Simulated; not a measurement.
```xyz
12
Lattice="4.0370 0.0000 0.0000 -2.0185 3.4961 0.0000 0.0000 0.0000 24.8233" Properties=species:S:1:pos:R:3 pbc="T T T"
In    2.0185    1.1654    8.2612
In    0.0000    2.3308   16.5356
In    0.0000    0.0000   24.8099
In    0.0000    0.0000    2.7780
In    2.0185    1.1654   11.0526
In    0.0000    2.3308   19.3269
Se    0.0000    2.3308    6.9778
Se    0.0000    0.0000   15.2524
Se    2.0185    1.1654   23.5268
Se    2.0185    1.1654    4.0591
Se    0.0000    2.3308   12.3335
Se    0.0000    0.0000   20.6081
```

Space group R3m; started from the measured structure prototype, which need not be the ambient phase.

Computed with an electronic-structure code, DFT, PBE-D4, plane waves, PAW.

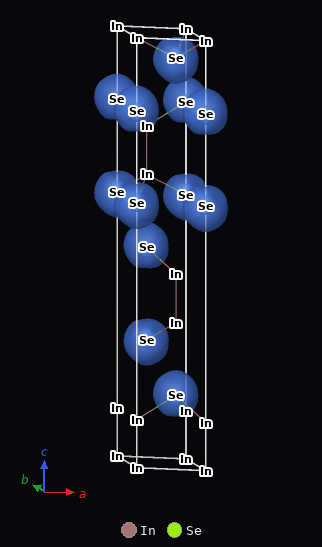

InSe. Isosurface of the electron localisation function at 0.65 (blue), seen slightly off an axis. Only the valence region is drawn (cores and ρ < 0.01 e/Å³ removed). Sticks mark near contacts.

In a PAW calculation such maps are meaningful between the atoms, not at the nuclei.

**Describe the localisation domains.**

The surface consists of six regions wrapped around Se (the valence shell of each), counted in one cell of 12 atoms. Any copies at cell faces, edges or corners count once. Profiles from the grid: In–Se (2.66 Å): the ELF is about 0.50 at the midpoint. In–In (2.79 Å): the ELF reaches about 0.55 near the midpoint.

The PBE-D4 relaxation behind this (4 atoms in its input) needed 68 s of wall time on 2 threads (processor not recorded). The command was `dft run input.yaml --threads 2 --pin off --max-ram 2211MiB --backend cpu --events-out ev --progress --plain --runs-dir out`. The program was a development build.
